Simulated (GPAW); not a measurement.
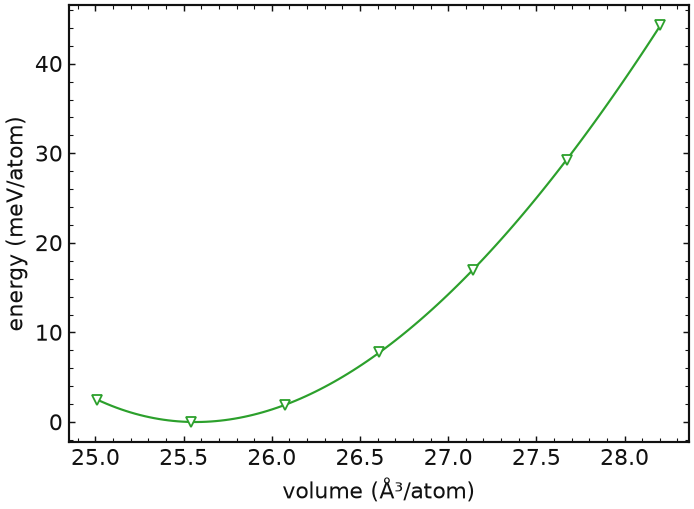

The picture above shows the energy against volume for InGaAs₂, space group P-4m2 (No. 115).

Starting cell:
```xyz
4
Lattice="4.2250 0.0000 0.0000 0.0000 4.2250 0.0000 0.0000 0.0000 5.9621" Properties=species:S:1:pos:R:3 pbc="T T T"
In    0.0000    0.0000    2.9811
As    0.0000    2.1125    1.3804
As    2.1125    0.0000    4.5818
Ga    2.1125    2.1125    0.0000
```

How it was computed, with GPAW 26.7.0: PAW DFT in plane waves, on a grid or in atomic orbitals, no spin polarisation; energies at scaled volumes of the given cell, shape and fractions fixed, counted from the fit's minimum, third-order Birch-Murnaghan fit. Level: r2SCAN.

```
         setting                                 value
          k mesh                                 5×5×4
     occupations                           Fermi–Dirac
  smearing width                               0.05 eV
      potentials  GPAW PAW data sets (gpaw data 1.2.1)
     wave cutoff                                600 eV
program settings                              basis pw
```

From this curve and the settings, what does the calculation give for the pressure at the same points?

The pressure falls from 1.48 GPa at volume 25.01 Å³/atom to −4.95 GPa at 28.20 Å³/atom, and changes sign near 25.56 Å³/atom.

```tsv
volume (Å³/atom)	pressure (GPa)
25.01	1.48
25.54	0.04
26.07	-1.23
26.61	-2.31
27.14	-3.27
27.67	-4.15
28.20	-4.95
```

Limits of the calculation: the fit and the printed pressures don't fully agree, or the minimum lies near the end of the range; shape and atomic fractions are frozen while scaling, which makes layered, chain and framework solids too stiff.

Timing: the r2SCAN equation of state behind this (4 atoms in its input) took 13 min of wall time on one thread of Arm Neoverse V1. The host was shared, so the time is rough.
